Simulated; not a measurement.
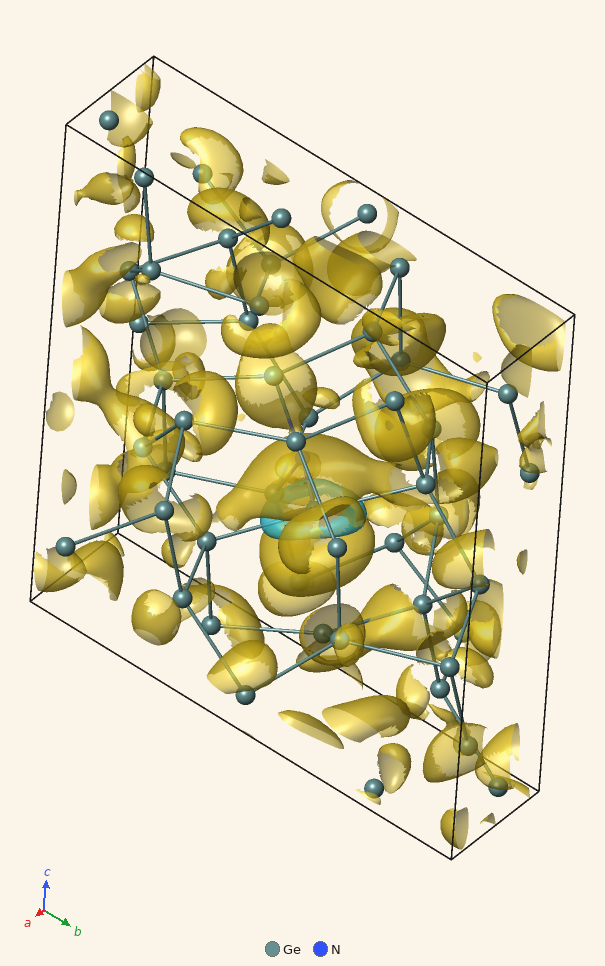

*Interstitial N in Ge (48-site supercell, charge −1 at the neutral defect's positions). Change of density from the neutral defect, for each electron added, positive where density is gained: yellow surfaces at +0.002 and cyan ones at −0.002 1/Å³, in the supercell (defect at the centre) seen slightly off an axis (the regions close to the nuclei are left out). Cores are masked to 0.8 Å (Ge) and 0.6 Å (N).*

Host space group P4_32_12; k mesh 2×2×2, Gaussian smearing of 0.05 eV; spin-polarised; the charge is compensated by a uniform background, with no correction for the cell's size. The whole host distorts in the relaxation (its database cell isn't a minimum at this level), so more than the defect changes. The N atom has relaxed 1.0 Å away from where it was put; distances are from its end position. The defect started at one place with small seeded moments; other sites and spin states weren't tried.

All numbers below come from DFT PBE, scalar-relativistic, plane waves, PAW.

Core electrons are frozen (PAW), so the fields are smoothed inside the atomic spheres.

**Does the defect hold the charge?**

The map is the change of the whole density, so it holds the host's screening as well as the carrier: under 10 % of it stands above the even share that like atoms far from the site hold, and about 10 % lies on the four atoms within 2.0 Å of the site, out of 49.
- Shares are sums over atomic cells sized by the Bader volumes.
- Neither charge state keeps a moment in this calculation; in the one with an odd electron count both spins share partly filled bands, which isn't shown to be the ground state.
- The charged cell has no gap at its Fermi level and the moment changes by less than the charge: the charge is exchanged largely with partly filled bands or levels, so in this small cell it isn't a clean charge state of the defect, whatever the isolated defect does.
- The neutral cell has no gap at its Fermi level: its highest electrons sit in a partly filled band, so moments needn't be whole; PBE's narrow gaps, its spreading of carriers and the small cell can add to this.

Run times: 4 timed runs behind this (inputs of 48 to 49 atoms) took 21 s to 15 min of wall time each, on 8 threads of Intel Xeon Platinum 8259CL (Skylake/Cascade Lake). Launch command: `dft run input.yaml --threads 8 --pin off --max-ram 16384MiB --backend cpu --events-out ev --progress --plain --runs-dir out`. The machines were shared, so the times are rough. The program was a development build.
